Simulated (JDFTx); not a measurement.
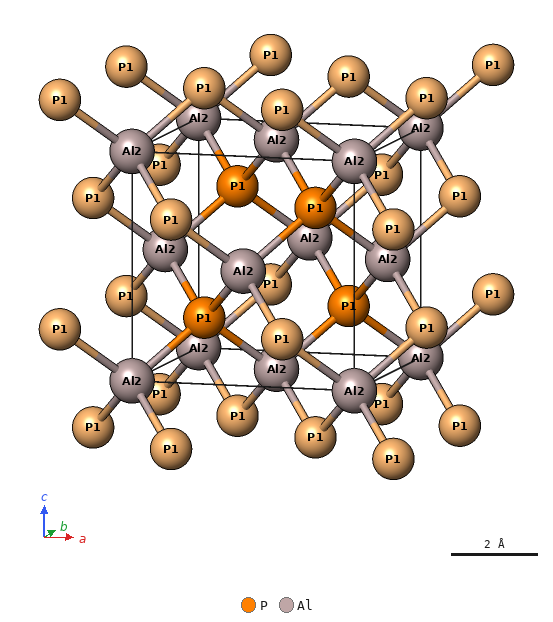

*The input geometry (ball-and-stick view of the cell 4 times as large as that of the calculation, set on its symmetry axes, seen slightly off an axis; neighbours outside the cell are drawn fainter; atoms are numbered from 1 in the order of the input). An atom can appear more than once, as a periodic image.*

Near neighbours in the periodic cell (some may lie outside the picture): P has 4 Al at 2.36 Å; Al has 4 P at 2.36 Å.

# Run report: AlP, band-structure run

System: AlP (2 atoms in the cell).
Method: Kohn-Sham DFT of a periodic cell, LDA, SG15-PBE-1.2, no spin polarisation (JDFTx 1.7.0 (patched build)).

The structure derives from an entry of the Crystallography Open Database.

### The input
```
include AlP.lattice
coords-type Lattice
include AlP.ionpos

ion-species pseudo/P.upf
ion-species pseudo/Al.upf
elec-cutoff 40 320
elec-ex-corr lda-PW
elec-smearing Fermi 0.0018374661
elec-n-bands 14
electronic-minimize nIterations 30 energyDiffThreshold 1e-06
davidson-band-ratio 1.3
forces-output-coords Cartesian
include path.kpoints
symmetries none
fix-electron-density run.$VAR

dump-name bands.$VAR
dump End Ecomponents EigStats BandEigs Kpoints Forces
```

### File AlP.lattice
```
lattice \
    0.0000000000     5.1504485527     5.1504485527 \
    5.1504485527     0.0000000000     5.1504485527 \
    5.1504485527     5.1504485527     0.0000000000
```

### File AlP.ionpos
```
ion P      0.7500000000     0.7500000000     0.7500000000 1
ion Al     0.0000000000     0.0000000000     0.0000000000 1
```

### File path.kpoints
```
kpoint +0.0000000000 +0.0000000000 +0.0000000000 0.020000000000
kpoint +0.0714285714 +0.0000000000 +0.0714285714 0.020000000000
kpoint +0.1428571429 +0.0000000000 +0.1428571429 0.020000000000
kpoint +0.2142857143 +0.0000000000 +0.2142857143 0.020000000000
kpoint +0.2857142857 +0.0000000000 +0.2857142857 0.020000000000
kpoint +0.3571428571 +0.0000000000 +0.3571428571 0.020000000000
kpoint +0.4285714286 +0.0000000000 +0.4285714286 0.020000000000
kpoint +0.5000000000 +0.0000000000 +0.5000000000 0.020000000000
kpoint +0.5000000000 +0.0833333333 +0.5833333333 0.020000000000
kpoint +0.5000000000 +0.1666666667 +0.6666666667 0.020000000000
kpoint +0.5000000000 +0.2500000000 +0.7500000000 0.020000000000
kpoint +0.4375000000 +0.3125000000 +0.7500000000 0.020000000000
kpoint +0.3750000000 +0.3750000000 +0.7500000000 0.020000000000
kpoint +0.3281250000 +0.3281250000 +0.6562500000 0.020000000000
kpoint +0.2812500000 +0.2812500000 +0.5625000000 0.020000000000
kpoint +0.2343750000 +0.2343750000 +0.4687500000 0.020000000000
kpoint +0.1875000000 +0.1875000000 +0.3750000000 0.020000000000
kpoint +0.1406250000 +0.1406250000 +0.2812500000 0.020000000000
kpoint +0.0937500000 +0.0937500000 +0.1875000000 0.020000000000
kpoint +0.0468750000 +0.0468750000 +0.0937500000 0.020000000000
kpoint +0.0000000000 +0.0000000000 +0.0000000000 0.020000000000
kpoint +0.0833333333 +0.0833333333 +0.0833333333 0.020000000000
kpoint +0.1666666667 +0.1666666667 +0.1666666667 0.020000000000
kpoint +0.2500000000 +0.2500000000 +0.2500000000 0.020000000000
kpoint +0.3333333333 +0.3333333333 +0.3333333333 0.020000000000
kpoint +0.4166666667 +0.4166666667 +0.4166666667 0.020000000000
kpoint +0.5000000000 +0.5000000000 +0.5000000000 0.020000000000
kpoint +0.5250000000 +0.4500000000 +0.5250000000 0.020000000000
kpoint +0.5500000000 +0.4000000000 +0.5500000000 0.020000000000
kpoint +0.5750000000 +0.3500000000 +0.5750000000 0.020000000000
kpoint +0.6000000000 +0.3000000000 +0.6000000000 0.020000000000
kpoint +0.6250000000 +0.2500000000 +0.6250000000 0.020000000000
kpoint +0.5625000000 +0.2500000000 +0.6875000000 0.020000000000
kpoint +0.5000000000 +0.2500000000 +0.7500000000 0.020000000000
kpoint +0.5000000000 +0.2916666667 +0.7083333333 0.020000000000
kpoint +0.5000000000 +0.3333333333 +0.6666666667 0.020000000000
kpoint +0.5000000000 +0.3750000000 +0.6250000000 0.020000000000
kpoint +0.5000000000 +0.4166666667 +0.5833333333 0.020000000000
kpoint +0.5000000000 +0.4583333333 +0.5416666667 0.020000000000
kpoint +0.5000000000 +0.5000000000 +0.5000000000 0.020000000000
kpoint +0.4791666667 +0.4791666667 +0.5416666667 0.020000000000
kpoint +0.4583333333 +0.4583333333 +0.5833333333 0.020000000000
kpoint +0.4375000000 +0.4375000000 +0.6250000000 0.020000000000
kpoint +0.4166666667 +0.4166666667 +0.6666666667 0.020000000000
kpoint +0.3958333333 +0.3958333333 +0.7083333333 0.020000000000
kpoint +0.3750000000 +0.3750000000 +0.7500000000 0.020000000000
kpoint +0.6250000000 +0.2500000000 +0.6250000000 0.020000000000
kpoint +0.5833333333 +0.1666666667 +0.5833333333 0.020000000000
kpoint +0.5416666667 +0.0833333333 +0.5416666667 0.020000000000
kpoint +0.5000000000 +0.0000000000 +0.5000000000 0.020000000000
```

Machine: 1 thread of Arm Neoverse V1, 24 GiB of memory available, shared host.

Launch command:
```bash
jdftx -c 1 -i bands.in -o bands.out
```

### The program's output
```
*************** JDFTx 1.7.0 (patched build) ***************

Input parsed successfully to the following command list (including defaults):
[... the input with its defaults ...]

---------- Initializing the Grid ----------
R =
[            0      5.15045      5.15045  ]
[      5.15045            0      5.15045  ]
[      5.15045      5.15045            0  ]
unit cell volume = 273.253
G =
[  -0.609965   0.609965   0.609965  ]
[   0.609965  -0.609965   0.609965  ]
[   0.609965   0.609965  -0.609965  ]
Minimum fftbox size, Smin = [  60  60  60  ]
Chosen fftbox size, S = [  60  60  60  ]

---------- Initializing tighter grid for wavefunction operations ----------
R =
[            0      5.15045      5.15045  ]
[      5.15045            0      5.15045  ]
[      5.15045      5.15045            0  ]
unit cell volume = 273.253
G =
[  -0.609965   0.609965   0.609965  ]
[   0.609965  -0.609965   0.609965  ]
[   0.609965   0.609965  -0.609965  ]
Minimum fftbox size, Smin = [  44  44  44  ]
Chosen fftbox size, S = [  48  48  48  ]

---------- Exchange Correlation functional ----------
Initalized Slater LDA exchange.
Initalized Perdew-Wang LDA correlation.

---------- Setting up pseudopotentials ----------
Width of ionic core gaussian charges (only for fluid interactions / plotting) set to 0

Reading pseudopotential file 'pseudo/P.upf':
  'P' pseudopotential, 'PBE' functional
  WARNING: this pseudopotential is for another kind of functional than that of the calculation, 'lda-PW'.
  Generated using ONCVPSP code by D. R. Hamann
  5 valence electrons, 0 orbitals, 4 projectors, 602 radial grid points, with lMax = 1
  Core radius for overlap checks: 1.79 bohrs.

Reading pseudopotential file 'pseudo/Al.upf':
  'Al' pseudopotential, 'PBE' functional
  WARNING: this pseudopotential is for another kind of functional than that of the calculation, 'lda-PW'.
  Generated using ONCVPSP code by D. R. Hamann
  11 valence electrons, 0 orbitals, 4 projectors, 602 radial grid points, with lMax = 1
  Core radius for overlap checks: 2.11 bohrs.

Initialized 2 species with 2 total atoms.

Folded 50 k-points by 1x1x1 to 50 k-points.

---------- Setting up k-points, bands, fillings ----------
No reducable k-points.
Computing the number of bands and number of electrons
Calculating initial fillings.
nElectrons:  16.000000   nBands: 14   nStates: 50

----- Setting up reduced wavefunction bases (one per k-point) -----
average nbasis = 3299.280 , ideal nbasis = 3301.788

---------- Setting up ewald sum ----------
Optimum gaussian width for ewald sums = 2.339245 bohr.
Real space sum over 1331 unit cells with max indices [  5  5  5  ]
Reciprocal space sum over 2197 terms with max indices [  6  6  6  ]

---------- Allocating electronic variables ----------
Reading n from file 'run.n' ... done
Initializing wave functions:  (No orbitals for LCAO)  bandwidth-limited random numbers

----------- Band structure minimization -------------
Minimization will be done independently for each quantum number.

---- Minimization of quantum number:     0  [ +0.0000000 +0.0000000 +0.0000000 ]  0.040000000 ----
BandDavidson: Iter:   0  Eband: +0.202425232425557
BandDavidson: Iter:   1  Eband: -0.057406644648537  dEband: -2.598319e-01
BandDavidson: Iter:   2  Eband: -0.211623684712666  dEband: -1.542170e-01
BandDavidson: Iter:   3  Eband: -0.254216425761878  dEband: -4.259274e-02
[... 742 lines of inner loops ...]
BandDavidson: Iter:  10  Eband: -0.255674146451032  dEband: -2.633312e-06
BandDavidson: Iter:  11  Eband: -0.255674956320881  dEband: -8.098698e-07
BandDavidson: Converged (dEband<1.000000e-06)
	FillingsUpdate:  mu: +0.255916701  nElectrons: 16.000000

Dumping 'bands.eigStats' ...
	eMin: -3.514986 at state 22 ( [ +0.166667 +0.166667 +0.166667 ] spin 0 )
	HOMO: +0.229631 at state 0 ( [ +0.000000 +0.000000 +0.000000 ] spin 0 )
	mu  : +0.255917
	LUMO: +0.279848 at state 7 ( [ +0.500000 +0.000000 +0.500000 ] spin 0 )
	eMax: +0.675754 at state 6 ( [ +0.428571 +0.000000 +0.428571 ] spin 0 )
	HOMO-LUMO gap: +0.050217
	Optical gap  : +0.114078 at state 20 ( [ +0.000000 +0.000000 +0.000000 ] spin 0 )
Done!
```

### Results in brief

- outcome: converged
- space group (tolerance 0.01 Å): F-43m (216)
- electrons treated: 16
- gap on the band path: 1.37 eV
- wall time: 49 s
- peak memory: 0.1 GiB

### Notes

Notes on the run: WARNING: this pseudopotential is for another kind of functional than that of the calculation, 'lda-PW'. Points of doubt noted for this run: coarse mesh. The k-point mesh is coarse for a cell of this size, so the results may not be converged.
